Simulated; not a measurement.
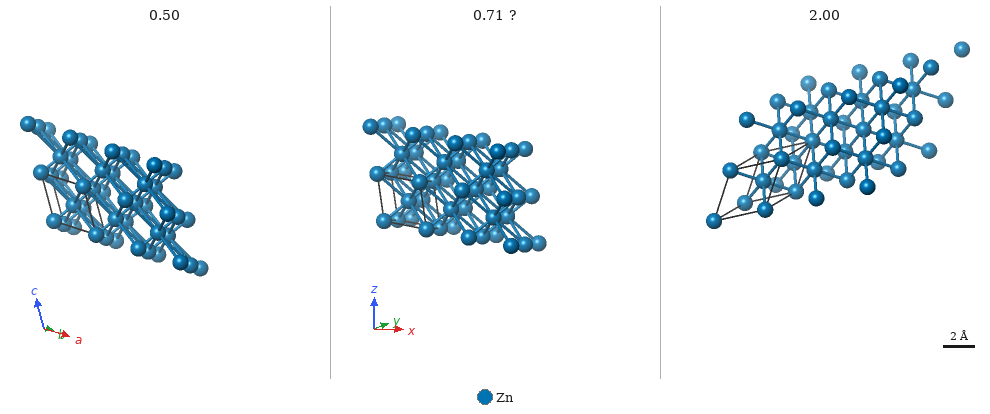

A crystal of Zn (Im-3m): the ratio of the cell's length along [111] to its lengths across, counted as 1 for the reference, is changed at fixed volume (a trigonal path), with the atoms kept at their fractional coordinates. x, y and z are the Cartesian axes of the input. A ball-and-stick model of the conventional cell (2 times the calculation's cell), repeated 3 × 2 × 2 with one cell outlined, seen slightly off an axis. Lengths and directions refer to the drawn axes.

The calculation used DFT PBEsol, scalar-relativistic, plane waves, PAW. (plane-wave cutoff 420 eV; k-point mesh 24 × 24 × 24; occupations gaussian; smearing width 0.15 eV; no spin polarisation). Energies (free energies at the smearing named) are counted from the cell as listed in its source, which wasn't relaxed.

```json
{"axial ratio over its reference value": "0.50", "E − E(ref) (meV/atom)": "4179"}
{"axial ratio over its reference value": "0.60", "E − E(ref) (meV/atom)": "1482"}
{"axial ratio over its reference value": "0.71", "E − E(ref) (meV/atom)": "?"}
{"axial ratio over its reference value": "0.85", "E − E(ref) (meV/atom)": "21"}
{"axial ratio over its reference value": "1.00", "E − E(ref) (meV/atom)": "0"}
{"axial ratio over its reference value": "1.41", "E − E(ref) (meV/atom)": "73"}
{"axial ratio over its reference value": "2.00", "E − E(ref) (meV/atom)": "201"}
```

Question: Fill in the missing row.

Answer: A straight line between the two neighbours gives 839 meV/atom. A cubic through the four nearest rows (0.50, 0.60, 0.85, 1.00) gives, with Lagrange weights, (−0.2552)(4179) + (0.8526)(1482) + (0.5104)(21) + (−0.1078)(0) = 208 meV/atom. The calculation gives 396 meV/atom, so the cubic is 188 meV/atom too low and the straight line 443 meV/atom too high, as the curve bends upwards here.

The whole profile:

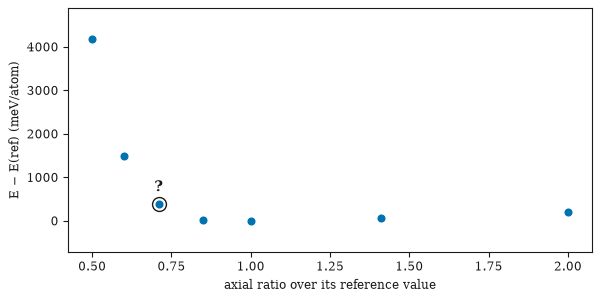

Timing: 7 of the runs behind this (PBEsol single point) needed 2.4 to 9.2 s of wall time each (median 8.1 s), on one thread (processor not recorded). The program was a development build.
